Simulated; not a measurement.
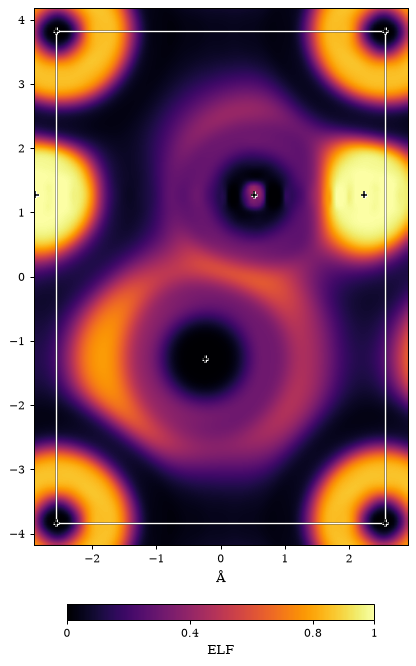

The electron localisation function on a plane through atoms (crosses mark nuclei in the plane).

Level of theory: DFT, LDA, PAW with the program's default frozen-core files, scalar-relativistic.

Candidates:
A. NbN, a = 2.94 Å, b = 2.94 Å, c = 5.54 Å, α = 90.00°, β = 90.00°, γ = 120.00°. Space group P6₃/mmc; changed on purpose from its base cell (equal xx and yy strain of -1 %, PAW files); computed pressure about −3 GPa in this cell.
B. SrGaSnH, a = 4.42 Å, b = 4.42 Å, c = 5.12 Å, α = 90.00°, β = 90.00°, γ = 120.00°. Space group P3m1; computed pressure about −2 GPa in this cell.
C. Zr$_{2}$Cu, a = 3.22 Å, b = 3.22 Å, c = 11.07 Å, α = 90.00°, β = 90.00°, γ = 90.00°. Space group I4/mmm; changed on purpose from its base cell (zz strain of -1 %, PAW files); not relaxed (largest force 1.1 eV/Å); computed pressure about −5 GPa in this cell; computed without spin polarisation.

**Which candidate gave the map?**

Candidate B: SrGaSnH on the (110) plane of the conventional cell, which holds Sr, Ga, Sn and H. Ga–H (1.72 Å): the ELF climbs to about 1 towards the hydrogen. Sr–H (2.57 Å): the ELF climbs to about 1 towards the hydrogen (a hydride-like H with a filled shell, bound largely ionically).

Timing: 3 timed runs behind this (inputs of 3 to 4 atoms) took 6 to 33 s of wall time each, on one thread of Arm Neoverse V1 or Arm Neoverse V2. Launch command: `dft run input.yaml --threads 1 --pin off --max-ram 4096MiB --backend cpu --events-out ev --progress --plain --runs-dir out`. The hosts were shared with other jobs. The program was a development build.
